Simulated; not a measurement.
Band-structure calculation of TaN

- system: TaN (P-6m2, 2 atoms in the cell)
- method: DFT PBE, scalar-relativistic, plane waves, PAW, no spin polarisation

The structure derives from an entry of the Crystallography Open Database. Figures and captions count atoms from 1; the log counts them from 0 in places.

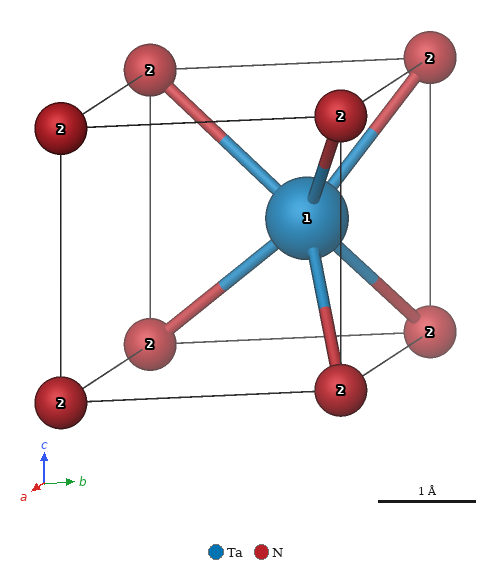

Figure 1. The structure as given in the input (ball-and-stick view of the cell of the calculation, seen slightly off an axis; atoms are numbered from 1 in the order of the input).

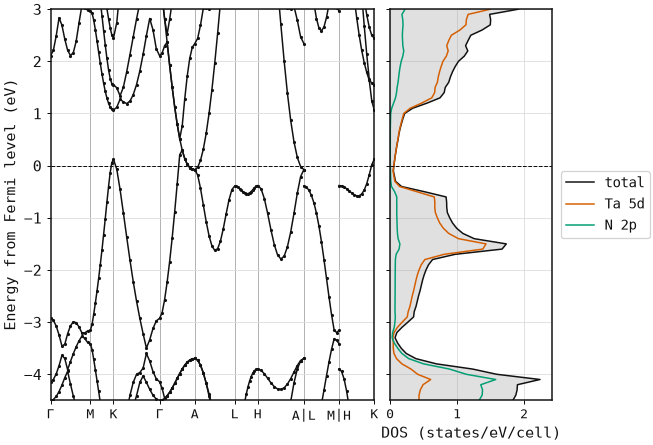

Figure 2. Band structure along Γ–M–K–Γ–A–L–H–A|L–M|H–K and density of states (projected on Löwdin-orthogonalised atomic shells), with energies from the Fermi level. Bands cross the Fermi level: a metal at this level of theory.

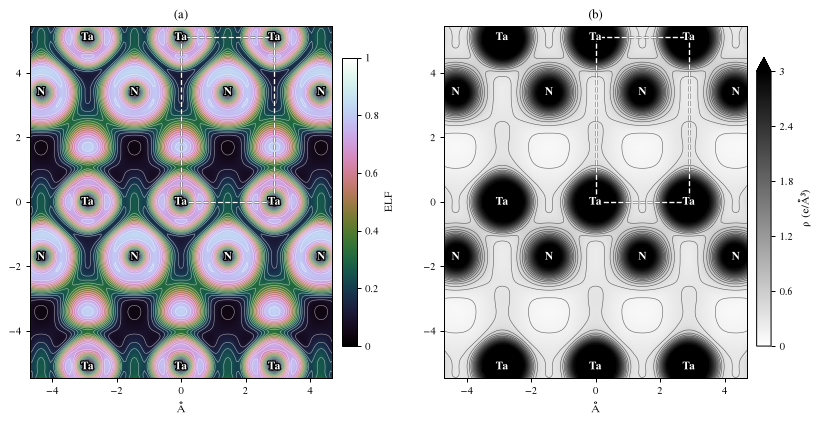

Figure 3. (a) electron localisation function; (b) valence electron density on the (110) plane of the conventional cell. The plane passes through Ta and N nuclei. Ta–N (2.24 Å): ρ at the midpoint is about 0.53 e/Å³; the ELF is about 0.20 at the midpoint; no shared pair; the contact is polar. Ta–Ta (2.90 Å): ρ at the midpoint is about 0.28 e/Å³; the ELF is about 0.25 at the midpoint (no shared electron pair). Away from the nuclei the density in this plane falls to 0.09 e/Å³ at its lowest. The strong features right at Ta lie inside the PAW spheres (semicore, d or f shells) and say nothing about bonding. The fields are those of the smooth PAW valence density.

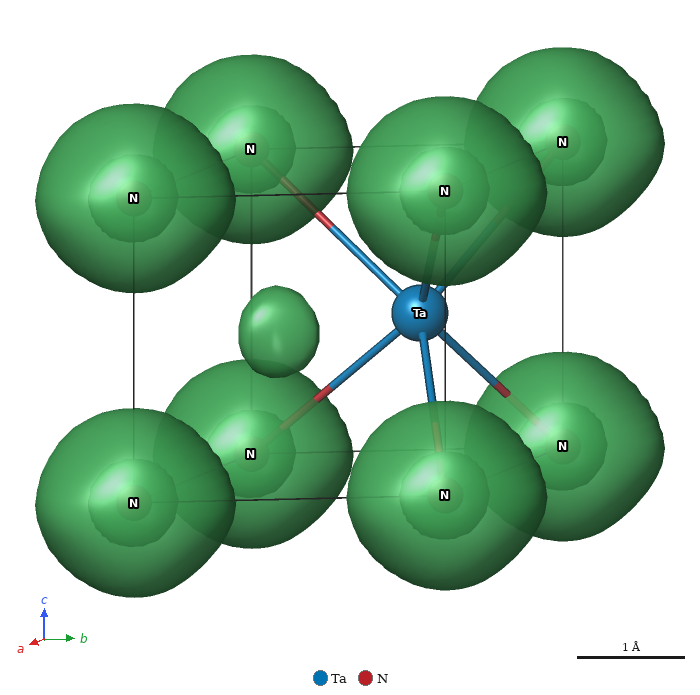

Figure 4. Isosurface of the electron localisation function at 0.65 (green), seen slightly off an axis. Only the valence region is drawn (cores and ρ < 0.01 e/Å³ removed). Sticks mark near contacts. The outline is the cell set on symmetry axes. Values along some short contacts: Ta–N (2.24 Å): the ELF is about 0.20 at the midpoint (no shared pair; the contact is polar). Ta–Ta (2.90 Å): the ELF is about 0.25 at the midpoint; no localised pair between them.

The input that produced these results follows, with the program's output.

Input
```yaml
crystal:
  lattice:
    - [2.9501846714, 0.0, 0.0]
    - [-1.4750923357, 2.5549348713, 0.0]
    - [0.0, 0.0, 2.8977715837]
  atoms:
    - { symbol: Ta, position: [0.3333333333, 0.6666666667, 0.5] }
    - { symbol: "N", position: [0.0, 0.0, 0.0] }
basis:
  ecutwfc: 420
kpoints:
  mp_grid: { grid: [18, 18, 14] }
  band_path:
    path:
      - [[0.0, 0.0, 0.0], [0.5, 0.0, 0.0], [0.33333333, 0.33333333, 0.0], [0.0, 0.0, 0.0], [0.0, 0.0, 0.5], [0.5, 0.0, 0.5], [0.33333333, 0.33333333, 0.5], [0.0, 0.0, 0.5]]
      - [[0.5, 0.0, 0.5], [0.5, 0.0, 0.0]]
      - [[0.33333333, 0.33333333, 0.5], [0.33333333, 0.33333333, 0.0]]
    npoints: 14
hamiltonian:
  xc: pbe
scf:
  occupations: { method: gaussian, width: 0.1 }
  n_extra_bands: 6
output:
  forces: true
  stress: true
  eigenvalues: true
  populations: true
  dos: { projected: true, de: 0.02, nscf_kmesh: { grid: [27, 27, 21] } }
  bader: true
  write_density: true
  write_potential: true
  elf: true
  volumetric_format: npy
```

Launch command:
```bash
dft run input.yaml --threads 1 --pin off --max-ram 2560MiB --backend cpu --events-out ev --progress --plain --runs-dir out
```

Output
```
scf.n_extra_bands = 6 over 9 filled bands (N_el = 18.0): the run solves 15 bands
Engine: dft, aarch64-unknown-linux-gnu
Pseudopotentials: kind: paw
Pseudopotential: Ta, paw, valence charge 13, recommended cutoff 420 eV (normal), Ta.paw
Pseudopotential: N, paw, valence charge 5, recommended cutoff 420 eV (normal), N.paw
Functional definition: PBE
  parameter kappa = 0.804
  parameter beta = 0.06672455060314922
  exchange = pbe_x(kappa = kappa, mu = beta*pi^2/3)
  correlation = pbe_c(beta = beta)
Crystal: 2 atoms, lattice volume = 21.842 Å³
Basis set: ecut = 420 eV, 405 PW (Γ), exchange–correlation on 40×40×40 points (8 copies of the dense FFT grid, shifted against one another)
Bands: 15, of which v1, the nominal top of the filled ones, is band 9 counted from 1 (8 counted from 0)
Symmetry: 12 space group operations
Space group: P-6m2 (ITA 187), of the structure as read, at distance tolerance 2.8e-5 Å
k-points: 296 of 4536 (time reversal used)
Non-local potential: Ta, projectors of the file, l = 0: 3, l = 1: 2, l = 2: 2, l = 3: 1
Non-local potential: N, projectors of the file, l = 0: 2, l = 1: 2, l = 2: 1
PAW form: soft (Blöchl's): semilocal exchange-correlation on the pseudo side does not see the compensation charge
PAW one-centre angular grid: Ta, 590 points (default); XC on 64 Gauss nodes
PAW one-centre angular grid: N, 110 points (default); XC on 64 Gauss nodes
Initial density: superposition of atomic densities (neutral atoms: chi_scale 0, normalization atom), corrected by the library's trained network
Initial wavefunctions: pseudopotential atomic-orbital guess
Functional: x = pbe(κ = 0.804, μ = 0.2195149727645171), c = pbe(β = 0.06672455060314922)
SCF iter   1: F=—  HF=-10318.528553 eV  |F-HF|=—  |Δ(HF+E_count)|=         —  Δρ=7.83e-3  dr2=5.77e-3  ethr=1.77e-3  ⟨swp⟩=5.5  Hψ=23980  notcnv=0
preconditioner: auto → none  [metal: Δε(μ)=0.066 eV  Ē_g=13.040 eV  σ=0.100 eV  W_gap=0.36  n_scr=8 (ndim 8)  ℏωp=25.1 eV  f_vac=0.000  D(μ)=0.05/eV (n_scr^D=0)  sad-step TF]
SCF iter   2: F=—  HF=-10318.529065 eV  |F-HF|=—  |Δ(HF+E_count)|=   5.12e-4  Δρ=4.73e-3  dr2=2.63e-3  ethr=3.21e-5  ⟨swp⟩=1.0  Hψ=6821  notcnv=0
SCF iter   3: F=—  HF=-10318.529455 eV  |F-HF|=—  |Δ(HF+E_count)|=   3.90e-4  Δρ=6.11e-4  dr2=5.67e-5  ethr=1.46e-5  ⟨swp⟩=2.1  Hψ=5560  notcnv=0
SCF iter   4: F=—  HF=-10318.529461 eV  |F-HF|=—  |Δ(HF+E_count)|=   5.52e-6  Δρ=1.42e-4  dr2=3.10e-6  ethr=3.15e-7  ⟨swp⟩=2.4  Hψ=5369  notcnv=0
iter 5 did not close the SCF: its close was put off for the readings that it lacked (scf_convergence_deferred on its scf_iter line)
SCF iter   5: F=-10318.529460 eV  HF=-10318.529460 eV  |F-HF|=3.69e-8  |Δ(HF+E_count)|=   1.25e-6  Δρ=2.08e-5  dr2=5.76e-8  ethr=1.72e-8  ⟨swp⟩=2.0  Hψ=6245  notcnv=0
SCF iter   6: F=-10318.529460 eV  HF=-10318.529460 eV  |F-HF|=4.62e-10  |Δ(HF+E_count)|=   6.34e-9  Δρ=2.73e-6  dr2=5.03e-10  ethr=3.20e-10  ⟨swp⟩=9.2  Hψ=27231  notcnv=0
SCF 1 converged in 6 iterations: F = -10318.529460 eV  dr2 = 5.03e-10
  greatest PAW one-centre occupation: 0.999 electrons in one spin orbital (limit 2), on the Ta atom at site 0 (counted from 0), in its partial waves of l = 0
NSCF: frozen V_eff on 129 k-points
NSCF: frozen V_eff on 825 k-points
SCF converged after 6 iterations
Free energy (F): -10318.529460 eV
Harris-Foulkes:  -10318.529460 eV  (|F-HF|=4.62e-10)
Internal energy: -10318.529206 eV  (E = F + TS)
E sigma→0 (E₀):  -10318.529333 eV
Entropy (-TS):   -0.000254 eV (-0.127 meV/atom)
Fermi energy:    19.945225 eV
--- Per-component energies (eV) ---
  E_band       = -57.079902
  E_kinetic    = 498.773396
  E_local      = -611.970880  (includes V_loc(G=0)·N_el)
  E_nonlocal   = 59.576435
  E_hartree    = 205.646130
  E_xc         = -279.824400
  E_vxc        = -282.203760  (∫ρ·V_xc dr)
  E_paw        = -8524.118221  (= ΣΔE_a)
  E_vpaw       = -132.547592  (= ΣTr[D̂ρ^β])
  E_aug_tail   = 0.000210  (compensation charges beyond the density's cutoff)
  E_ewald      = -1666.611876
  E_smearing   = -0.000254  (= −TS)
  E_closure    = -0.000000  (closes the sum)
  Σ components = -10318.529460   (vs F -10318.529460, Δ=0.00e0)
--- Forces (eV/Å), atoms counted from 1 ---
  atom   1  Ta     0.00000000     0.00000000     0.00000000
  atom   2  N      0.00000000     0.00000000     0.00000000
  max |Σ_I F_I| component: 5.92e-16 eV/Å
--- Stress (GPa, compression-positive) ---
        0.000415       0.000000      -0.000000
        0.000000       0.000415      -0.000000
       -0.000000      -0.000000       0.000736
  P = ⅓ Tr σ = 0.0005 GPa (0.005 kbar)
--- Band table (eV; the first three rows and the last of 296) ---
  k-point 0: bands = ["-48.5367", "-14.8860", "-14.6288", "-14.6288", "2.2863", "15.4415", "15.4415", "15.8019", "17.0188", "22.0522", "23.4561", "23.4561", "23.8849", "23.8849", "32.7953"]
  k-point 1: bands = ["-48.5344", "-14.9328", "-14.6251", "-14.6251", "2.3886", "15.3728", "15.4830", "15.4830", "17.3766", "22.2446", "22.7585", "22.7585", "24.4009", "24.4009", "33.0101"]
  k-point 2: bands = ["-48.5278", "-15.0616", "-14.6145", "-14.6145", "2.6818", "14.5101", "15.6004", "15.6004", "18.1062", "21.8690", "21.8690", "22.7507", "24.7430", "24.7430", "33.5807"]
  k-point 295: bands = ["-48.4106", "-15.4826", "-15.2181", "-15.1540", "4.2875", "11.8489", "13.4402", "16.0485", "19.5640", "24.2957", "24.8956", "26.5315", "27.3745", "29.1157", "31.4043"]
--- Löwdin populations: 2 sites ---
  site symbol       q [e]
     0     Ta     12.2220
     1      N      5.6894
  spilling = 0.004927 (of n_electrons = 18.000000)
--- Bader charges: 2 sites ---
  site symbol  charge [e]  shift [e]
     0     Ta      1.5990     0.0021
     1      N     -1.5990     0.0021
  estimated error of the sums over rays = 4.1e-4 e
```

File bader_charges.tsv
```
# site	symbol	x_ang	y_ang	z_ang	partial_charge_e	electrons	volume_ang3	relative_density_drop	shared_charge_e	partial_wave_shift_e
# quadrature_error_electrons = 4.1e-4
0	Ta	0.0000	1.7033	1.4489	1.59903	71.40097	11.87	-	1.59903	0.00208
1	N	0.0000	0.0000	0.0000	-1.59903	8.59903	9.97	-	-1.59903	0.00208
```

Key numbers

- outcome: converged
- space group (tolerance 0.01 Å): P-6m2 (187)
- electrons treated: 18
- free energy: −10318.5295 eV
- Fermi energy: 19.945 eV
- gap on the k-point mesh: none (metallic)
- pressure: 0.00 GPa
- largest force (length of the vector): under 0.001 eV/Å
- hardware: 1 thread of Arm Neoverse V1, 24 GiB of memory available, shared host
- wall time: 50 s
- peak memory: 0.41 GiB

Spin–orbit coupling is left out, which matters for Ta.
